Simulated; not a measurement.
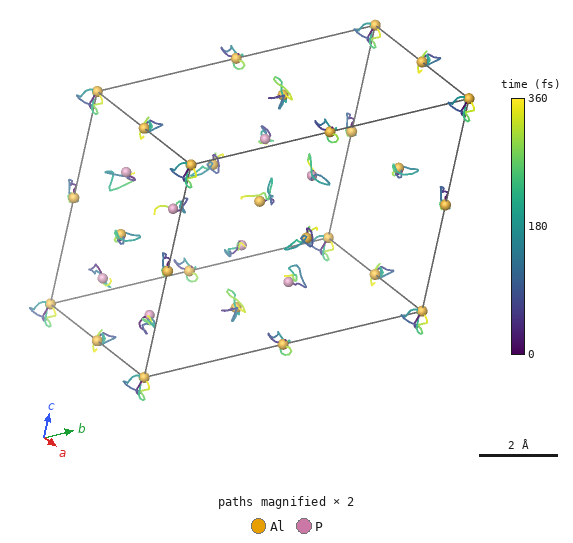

Molecular dynamics of a 16-atom cell of AlP (set up in F-43m), 360 fs long. Lines trace each atom's path, coloured by time; spheres stand at the starting positions. The excursions are magnified 2 times. Seen slightly off an axis in the reduced simulation cell.

These are results of an electronic-structure code, DFT PBE, scalar-relativistic, plane waves, PAW, not measurements. Set-up: plane-wave cutoff 420 eV; k-point mesh 2 × 2 × 2; Fermi-Dirac smearing 0.0388 eV; volume 1.01 times that of the reference cell; Langevin thermostat (NVT); set temperature 450 K; time step 12 fs; friction 0.02 per fs.

How do the atoms move?

Root-mean-square distances from the starting positions over the second half, with the common drift of all atoms taken out: Al 0.18 Å, P 0.16 Å. That is small against the typical shortest distance between atoms in the first frame, about 2.4 Å: the atoms vibrate about their sites and the arrangement holds. The time step of 12 fs is long for the fastest vibrations here (lightest element aluminium).

The run took roughly 100 core-seconds on a shared host.
